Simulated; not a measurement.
Input file:

```
crystal:
  lattice:
    - [0.0, 2.7337235204, 2.7337235204]
    - [2.7337235204, 0.0, 2.7337235204]
    - [2.7337235204, 2.7337235204, 0.0]
  atoms:
    - { symbol: Mg, position: [0.0, 0.0, 0.0] }
    - { symbol: Se, position: [0.5, 0.5, 0.5] }
basis:
  ecutwfc: 420
kpoints:
  mp_grid: { grid: [8, 8, 8] }
hamiltonian:
  xc: pbe
scf:
  occupations: { method: gaussian, width: 0.02 }
output:
  forces: true
  stress: true
  eigenvalues: true
  write_density: true
  write_potential: true
  elf: true
  volumetric_format: npy
relax:
  adjacent_minimum: "off"
  f_tol: 0.005
  max_steps: 80
  cell: { stress_tol: 0.05 }
```

Run with:

```sh
dft run input.yaml --threads 4 --pin off --max-ram 8192MiB --backend cpu --events-out ev --progress --plain --runs-dir out
```

Below, planes, directions and counts refer to the conventional cell (a = 5.51 Å, b = 5.51 Å, c = 5.51 Å, α = 90.00°, β = 90.00°, γ = 90.00°).

The fields are those of the relaxed geometry.

Space group Fm-3m; a cell that goes back to a database of computed crystals (as listed there, or changed since), not necessarily the ambient phase.

These are results of DFT PBE, scalar-relativistic, plane waves, PAW, not measurements.

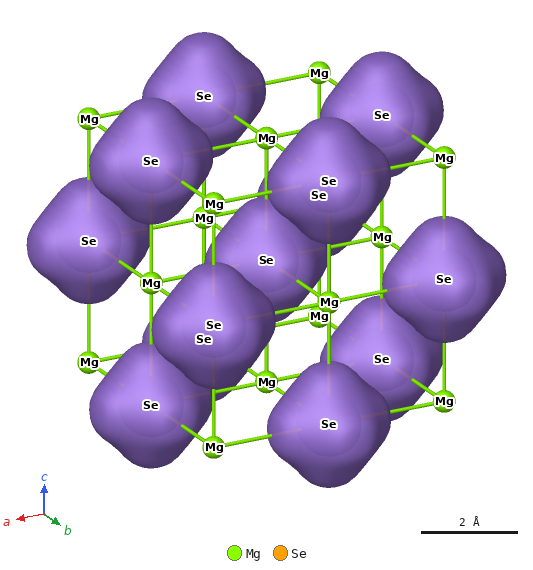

MgSe. Isosurface of the electron localisation function at 0.75 (purple), seen at an oblique angle. Only the valence region is drawn (cores and ρ < 0.01 e/Å³ removed). Sticks mark near contacts.

Core electrons are frozen (PAW), and the valence fields are smoothed inside the atomic spheres.

> What do the ELF domains correspond to?

The ELF exceeds this value in four regions wrapped around Se (the valence shell of each), counted in one cell of 8 atoms. Any copies at cell faces, edges or corners count once.

Values along some short contacts:
Mg–Se (2.75 Å): the ELF is about 0.75 at the midpoint: a closed-shell, largely ionic contact.

> Does the calculation make it a metal, or give it a gap?

It is gapped, with a Kohn–Sham gap of 1.8 eV on the k-point mesh, an upper bound to the gap of this method.
